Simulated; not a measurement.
System: Hf7ScO16 (cell with a defect).

The calculation's input:

```
crystal:
  lattice:
    - [4.2678165505, 0.0, 5.2715618527]
    - [-5.1609167955, 5.2121152647, 0.0053389046]
    - [-5.1609167955, -5.2121152647, 0.0053389046]
  atoms:
    - { symbol: Sc, position: [0.7083729902, 0.9448509598, 0.4877877365], spin: 0.125 }
    - { symbol: Hf, position: [0.7083729902, 0.4448509598, 0.9877877365] }
    - { symbol: Hf, position: [0.7916270098, 0.0122122635, 0.0551490402] }
    - { symbol: Hf, position: [0.7916270098, 0.5122122635, 0.5551490402] }
    - { symbol: Hf, position: [0.2916270098, 0.5551490402, 0.0122122635] }
    - { symbol: Hf, position: [0.2916270098, 0.0551490402, 0.5122122635] }
    - { symbol: Hf, position: [0.2083729902, 0.4877877365, 0.4448509598] }
    - { symbol: Hf, position: [0.2083729902, 0.9877877365, 0.9448509598] }
    - { symbol: O, position: [0.9766468631, 0.1351251347, 0.3923385057], spin: 0.125 }
    - { symbol: O, position: [0.9766468631, 0.6351251347, 0.8923385057] }
    - { symbol: O, position: [0.5233531369, 0.6076614943, 0.3648748653], spin: 0.125 }
    - { symbol: O, position: [0.5233531369, 0.1076614943, 0.8648748653] }
    - { symbol: O, position: [0.0233531369, 0.3648748653, 0.1076614943] }
    - { symbol: O, position: [0.0233531369, 0.8648748653, 0.6076614943], spin: 0.125 }
    - { symbol: O, position: [0.4766468631, 0.8923385057, 0.1351251347], spin: 0.125 }
    - { symbol: O, position: [0.4766468631, 0.3923385057, 0.6351251347] }
    - { symbol: O, position: [0.3484179355, 0.8049726207, 0.4763247184], spin: 0.125 }
    - { symbol: O, position: [0.3484179355, 0.3049726207, 0.9763247184] }
    - { symbol: O, position: [0.1515820645, 0.5236752816, 0.6950273793] }
    - { symbol: O, position: [0.1515820645, 0.0236752816, 0.1950273793] }
    - { symbol: O, position: [0.6515820645, 0.6950273793, 0.0236752816] }
    - { symbol: O, position: [0.6515820645, 0.1950273793, 0.5236752816], spin: 0.125 }
    - { symbol: O, position: [0.8484179355, 0.9763247184, 0.8049726207], spin: 0.125 }
    - { symbol: O, position: [0.8484179355, 0.4763247184, 0.3049726207] }
  host:
    lattice:
      - [5.1609167955, 0.0, -0.0053389046]
      - [0.0, 5.2121152647, 0.0]
      - [-0.893100245, 0.0, 5.2769007573]
    atoms:
      - { symbol: Hf, position: [0.2757342939, 0.4570632233, 0.7083729902] }
      - { symbol: Hf, position: [0.7242657061, 0.9570632233, 0.7916270098] }
      - { symbol: Hf, position: [0.7242657061, 0.5429367767, 0.2916270098] }
      - { symbol: Hf, position: [0.2757342939, 0.0429367767, 0.2083729902] }
      - { symbol: O, position: [0.4491832226, 0.742786629, 0.9766468631] }
      - { symbol: O, position: [0.5508167774, 0.242786629, 0.5233531369] }
      - { symbol: O, position: [0.5508167774, 0.257213371, 0.0233531369] }
      - { symbol: O, position: [0.4491832226, 0.757213371, 0.4766468631] }
      - { symbol: O, position: [0.0671205964, 0.3286479023, 0.3484179355] }
      - { symbol: O, position: [0.9328794036, 0.8286479023, 0.1515820645] }
      - { symbol: O, position: [0.9328794036, 0.6713520977, 0.6515820645] }
      - { symbol: O, position: [0.0671205964, 0.1713520977, 0.8484179355] }
basis:
  ecutwfc: 420
  xc_grid: 2
kpoints:
  mp_grid: { grid: [2, 2, 2], shift: [0.5, 0.5, 0.5] }
hamiltonian:
  xc: pbe
scf:
  occupations: { method: gaussian, width: 0.02 }
  lower_state_search: "off"
output:
  forces: true
  stress: false
  eigenvalues: true
  populations: true
  charged_corrections:
    defect_position: [0.70837299, 0.94485096, 0.48778774]
    epsilon: [[21.7109, 0.0, 1.5798], [0.0, 19.8712, 0.0], [1.5798, 0.0, 16.4012]]
  write_density: true
  write_potential: true
  elf: true
  volumetric_format: npy
magnetization:
  spin_polarized: true
relax:
  adjacent_minimum: "off"
  f_tol: 0.03
  max_steps: 40
```

Run with:

```sh
dft run input.yaml --threads 8 --pin off --max-ram 16384MiB --backend cpu --events-out ev --progress --plain --runs-dir out
```

The fields are those of the run's last geometry, not of the input's.

Spin-polarised.

Method: DFT PBE, scalar-relativistic, plane waves, PAW.

Question: What can the converged valence pseudo-density and electron localisation function tell about the bonding?

Answer: Sc–O (2.08 Å): ρ at the midpoint is about 0.53 e/Å³; the ELF peaks at about 0.85 in the valence shell of O, 0.6 Å from its nucleus, and is about 0.15 at the midpoint: no shared electron pair shows on this line.

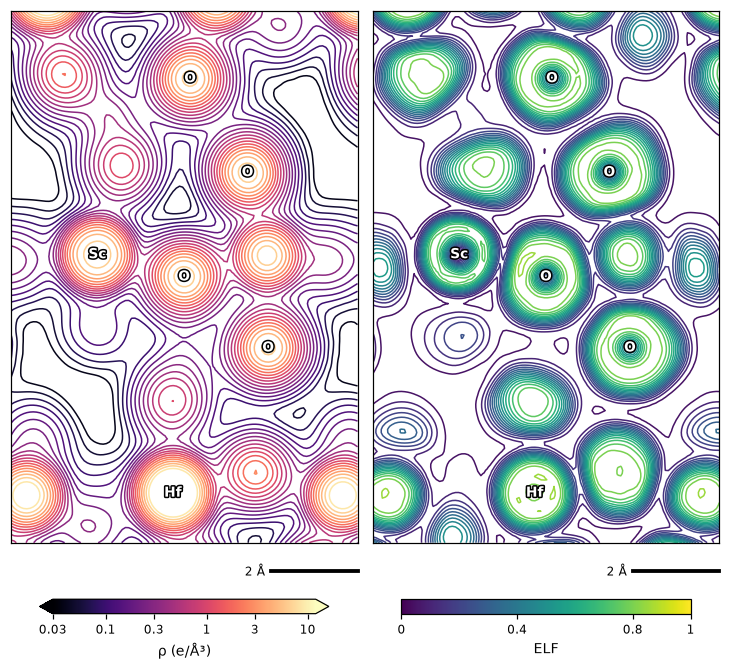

Computed valence pseudo-density and electron localisation function on the (101) plane of the calculation cell, in this order. Atoms just off the plane (Hf, 0.5 Å away and O, 0.5 Å away) can leave unmarked features too.

In a PAW calculation such maps are meaningful between the atoms, not at the nuclei.

Run time: the PBE relaxation behind this (24 atoms in its input) took 2.1 min on 8 threads of Arm Neoverse V1, with a peak memory of 2 GiB. The machine was shared with other jobs. The program was a development build.
